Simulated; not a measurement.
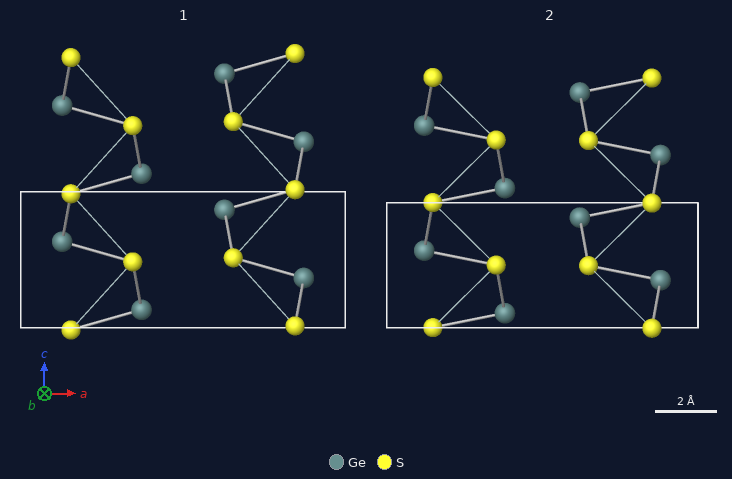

Two geometries of a crystal of GeS (built on the database structure type), drawn at one scale. One is the start of a relaxation, the other its converged end. A polyhedral model of the cell of the calculation, repeated 1 × 1 × 2 with one cell outlined, seen along the b axis.

The calculation used an electronic-structure code, DFT, PBEsol, plane waves, PAW. Settings: plane-wave cutoff 420 eV; k-point mesh 2 × 6 × 6; occupations fermi dirac; smearing width 0.03 eV; no spin polarisation; cell and atoms relaxed; force threshold 0.01 eV/Å; at most 120 steps.

**Which one is relaxed?**

Structure 2 is the relaxed one. The largest moves relative to the cell, 0.099 Å, are those of Ge and S atoms. By element the largest moves are Ge 0.099 Å, S 0.098 Å. Cell: a 10.781 → 10.341 Å (−4.1 %), b 3.603 → 3.666 Å (+1.7 %), c 4.523 → 4.155 Å (−8.1 %). Volume −10.4 %. Among the contacts that change: Ge–S 2.422 → 2.448 Å. Bond angles that change, for instance: Ge–S–Ge 107.2° → 104.1°, S–Ge–S 93.7° → 90.7°. The space group stays Pnma (No. 62). After 6 accepted moves (8 points after the start) the energy has fallen by 22.2 meV per atom. The largest force component goes from 0.13 to 0.00058 eV/Å. Pressure: −1.36 GPa at the start and 0.01 GPa at the end. The line search rejected the trial step at point 3 of the run, counted from 0. The SCF was repeated once at an unchanged geometry on a basis and grid sized afresh for the cell, which shifted the energy by 0.3 meV per atom at most. Cost: 31 s on 4 threads of Arm Neoverse V2 (shared host), peak memory 0.64 GiB.
